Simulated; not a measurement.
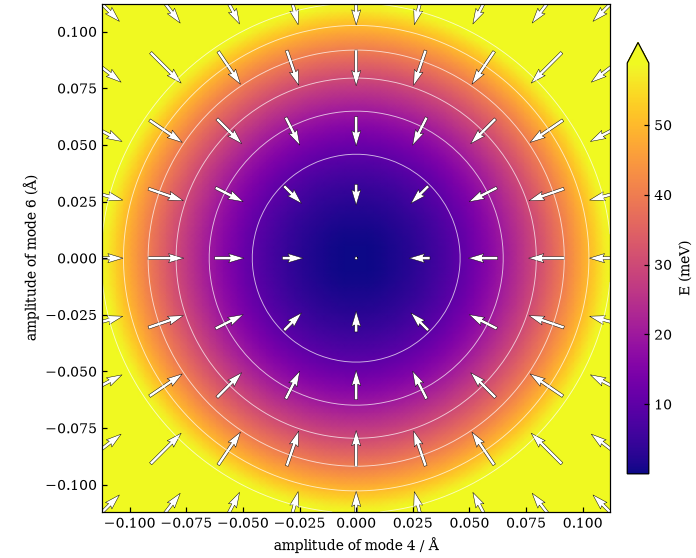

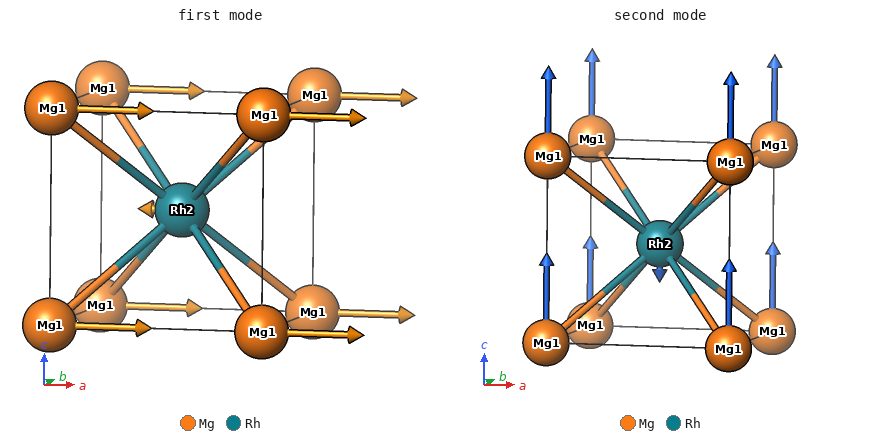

Energy landscape of MgRh (Pm-3m, No. 221; 2 atoms in the cell). 
- The energy is mapped over two normal modes frozen in (zone-centre modes of the 2-atom cell of this scan).
- Coordinates scanned: (1) amplitude of mode 4 (293 cm⁻¹), largest displacement; (2) amplitude of mode 6 (293 cm⁻¹), largest displacement.
- Nothing is relaxed (the cell and all other modes fixed).
- Grid: 9 × 9 points; 15 points were computed and 66 follow by symmetry.
- Points are written as (first, second).
- Energies are in meV per cell, from the lowest grid point.
- The calculation used DFT LDA, scalar-relativistic, plane waves, PAW. Settings: cutoff 520 eV, k-mesh 14×14×14, gaussian smearing 0.15 eV, no spin polarisation.

The picture shows a smooth colour map with a few white contour lines, arrows along the force (downhill), their lengths compressed, one colour for all values above the top of the scale. Between grid points the surface is interpolated. The second picture is the structure at the lowest point

Q: Describe this landscape.

A: The lowest grid point is at (0.000 Å, 0.000 Å). It is the only kind of minimum in the scanned range. The highest grid point, (−0.112 Å, −0.112 Å), lies 122 meV above the lowest.

Grid values (meV):

```tsv
second ↓, first →	−0.112	−0.084	−0.056	−0.028	0.000	0.028	0.056	0.084	0.112
0.112	122	95	75	63	59	63	75	95	122
0.084	95	68	49	37	33	37	49	68	95
0.056	75	49	30	19	15	19	30	49	75
0.028	63	37	19	7	4	7	19	37	63
0.000	59	33	15	4	0	4	15	33	59
−0.028	63	37	19	7	4	7	19	37	63
−0.056	75	49	30	19	15	19	30	49	75
−0.084	95	68	49	37	33	37	49	68	95
−0.112	122	95	75	63	59	63	75	95	122
```

Time for the 15 points that were run: 9.6 min on 1 thread of AMD EPYC 7R43 64-Core Processor (Zen 3), on a shared host.
